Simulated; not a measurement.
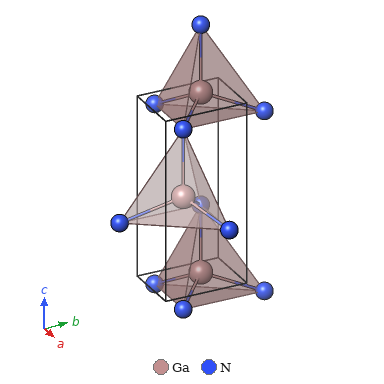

System: GaN, space group P6_3mc (No. 186). The picture shows the cell.

Starting cell:
```
CELL_PARAMETERS angstrom
3.18000 0.00000 0.00000
-1.59000 2.75396 0.00000
0.00000 0.00000 5.16600
ATOMIC_POSITIONS crystal
Ga 0.66667 0.33333 0.50000
Ga 0.33333 0.66667 0.00000
N 0.66667 0.33333 0.87500
N 0.33333 0.66667 0.37500
```

Computed with an electronic-structure code: plane-wave DFT, no spin polarisation; elastic constants in Voigt order on the axes of the given cell. Level: LDA.

k mesh 7×7×4; occupations fixed; potentials built-in PAW; wave cutoff 420 eV; density cutoff 1680 eV; program settings xc grid level 1.

What does the calculation give for the Young's modulus as a function of direction in the xy, xz and yz planes?

Over all directions E runs from 256 to 353 GPa, a ratio of 1.38. E is 297 GPa along x, 297 GPa along y and 353 GPa along z, and 257 GPa along the body diagonal x + y + z. The Hill averages are K = 183 GPa and G = 113 GPa; K/G = 1.62.

Stiffness matrix C (GPa), Voigt order:
```tsv
	xx	yy	zz	yz	xz	xy
xx	345.5	117.6	83.6	0.0	0.0	0.0
yy	117.6	345.5	83.6	0.0	0.0	0.0
zz	83.6	83.6	383.6	0.0	0.0	0.0
yz	0.0	0.0	0.0	96.4	0.0	0.0
xz	0.0	0.0	0.0	0.0	96.4	0.0
xy	0.0	0.0	0.0	0.0	0.0	114.0
```

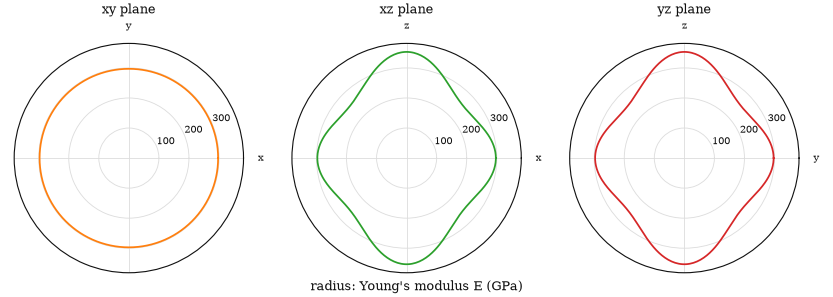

Caveats: cell stressed by over 3 GPa.

Run time: the LDA elastic-constant run behind this (4 atoms in its input) took 96 s of wall time on 2 threads of Intel Xeon at 2.5 GHz (Skylake/Cascade Lake), with a peak memory of 0.41 GiB. The command was `dft run input.yaml --threads 2 --pin off --max-ram 5632MiB --backend cpu --events-out ev --progress --plain --runs-dir out`. The host was shared, and the program was a development build.
